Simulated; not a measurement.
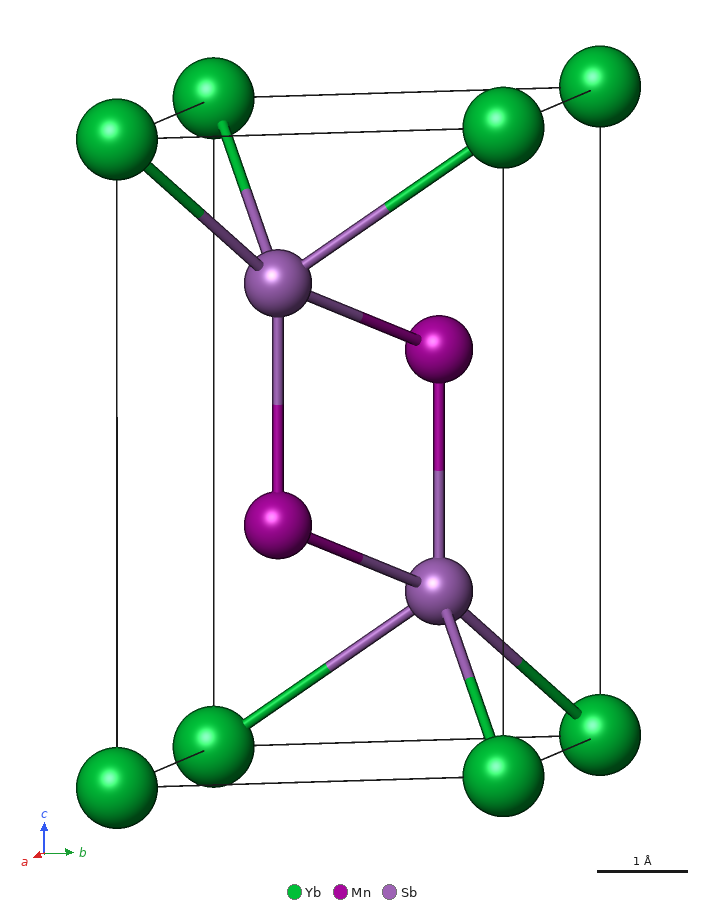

Shown here is a ball-and-stick view of the crystal, taken slightly off an axis. Atoms at the boundary of the simulation cell (the box) are drawn once for each face, edge or corner they touch.

```xyz
5
Lattice="4.5011 0.0000 0.0000 -2.2506 3.8981 0.0000 0.0000 0.0000 7.2971" Properties=species:S:1:pos:R:3 pbc="T T T"
Yb    2.2506    3.8981    7.2971
Mn    0.0000    2.5987    4.5389
Mn    2.2506    1.2994    2.7582
Sb    0.0000    2.5987    1.8176
Sb    2.2506    1.2994    5.4796
```

Electronic-structure method: DFT r2SCAN, scalar-relativistic, plane waves, PAW. Parameters: a cutoff energy of 500 eV, k-grid 8×8×4, Gaussian smearing of 0.05 eV, collinear spins. The state is antiferromagnetic.

> What net charge does each kind of atom have (Bader)?

Yb +1.42 e; Mn +0.72 e; Sb -1.43 e.

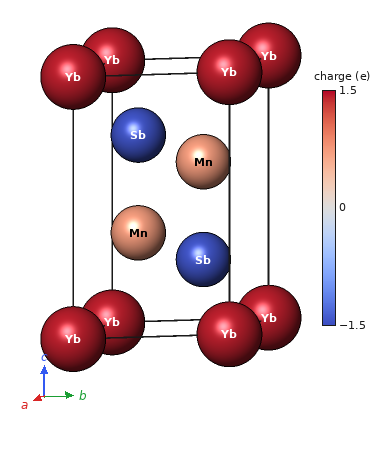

The atoms coloured by those charges.

The cell started as a structure as deposited in the Crystallography Open Database. Earlier steps of the study, as a rule a relaxation of our own, may have changed the cell and positions, so they can lie some per cent off the listed ones. The program was used for an electronic-structure calculation on it.

The run behind this (5 atoms in its input, 3 SCF iterations) took 1.8 min of wall time on 4 threads of Intel Xeon Platinum 8488C (Sapphire Rapids), with a peak memory of 1.9 GiB. Command: `dft run input.yaml --threads 4 --pin off --max-ram 7168MiB --backend cpu --events-out ev --progress --plain --runs-dir out`. The host was shared, and the program was a development build.
